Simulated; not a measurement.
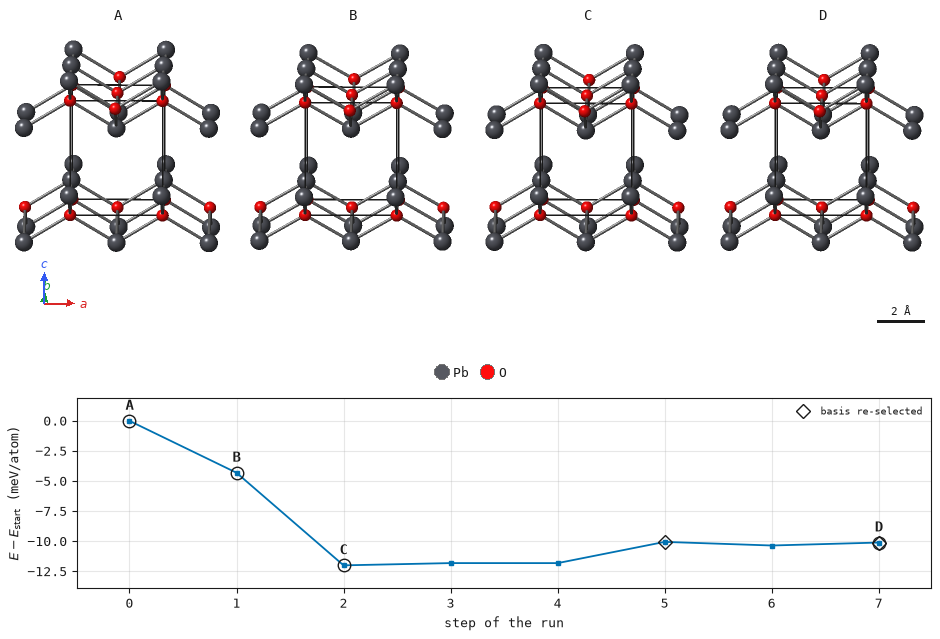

Frames of a relaxation of a crystal of PbO (set up in P4/nmm), marked on the history of the run. The picture is a ball-and-stick view of the cell of the calculation, seen from a free direction.

The run lets cell and atoms move.

Theory: Kohn-Sham DFT of a periodic cell, LDA, built-in PAW.

Input
```yaml
crystal:
  lattice:
    - [3.99, 0.0, 0.0]
    - [0.0, 3.99, 0.0]
    - [0.0, 0.0, 5.01]
  atoms:
    - { symbol: Pb, position: [0.5, 0.0, 0.76] }
    - { symbol: Pb, position: [0.0, 0.5, 0.24] }
    - { symbol: O, position: [0.5, 0.5, 0.0] }
    - { symbol: O, position: [0.0, 0.0, 0.0] }
hamiltonian:
  xc: lda
  pseudopotentials: { kind: paw }
kpoints:
  mp_grid: { grid: [7, 7, 6] }
scf:
  occupations: { method: fermi_dirac, width: 0.05 }
output:
  forces: true
  stress: true
relax:
  f_tol: 0.01
  max_steps: 40
  cell: { stress_tol: 0.05 }
```

Command:
```bash
dft run input.yaml --threads 2 --pin off --max-ram 5632MiB --backend cpu --events-out ev --progress --plain --runs-dir out
```

**Describe the path.**

Over 5 accepted moves (7 points after the start) the energy falls by 10.1 meV per atom. The largest force component goes from 0.6 to 0.00039 eV/Å. Pressure: −3.62 GPa at the start and −0.02 GPa at the end. The SCF was repeated twice at an unchanged geometry on a basis and grid sized afresh for the cell, which shifted the energy by 1.8 meV per atom at most. No atom moves by more than 0.005 Å relative to the cell. Cell: a = b 3.990 → 3.944 Å (−1.2 %), c 5.010 → 4.898 Å (−2.2 %). Volume −4.5 %. Among the contacts that change: O–Pb 2.329 → 2.297 Å. The space group stays P4/nmm (No. 129). Energy changes below include the shifts from bases selected anew. From step 0 to 1: Pb atoms move most (0.05 Å), volume −3.6 %, energy −4.3 meV per atom. From step 1 to 2: Pb atoms move most (0.05 Å), volume −0.9 %, energy −7.7 meV per atom. From step 2 to 7: energy +1.9 meV per atom.

```csv
step,"E − E(0), meV/atom","largest force component, eV/Å","pressure, GPa","volume, Å³/atom",note
0,0.00,0.6047,-3.62,19.940,
1,-4.31,0.7076,2.24,19.227,
2,-12.00,0.0290,0.01,19.049,
3,-11.81,0.0023,-0.04,19.135,
4,-11.81,0.0009,-0.02,19.136,
5,-10.05,0.0009,-0.16,19.136,"same geometry, new basis"
6,-10.35,0.0004,-0.01,19.043,
7,-10.11,0.0004,-0.02,19.043,"same geometry, new basis"
```

Time and hardware: the LDA cell relaxation behind this (4 atoms in its input) needed 30 s (wall time) on 2 threads of Intel Xeon at 2.5 GHz (Skylake/Cascade Lake), with a peak memory of 0.4 GiB. The host was shared, and the program was a development build.
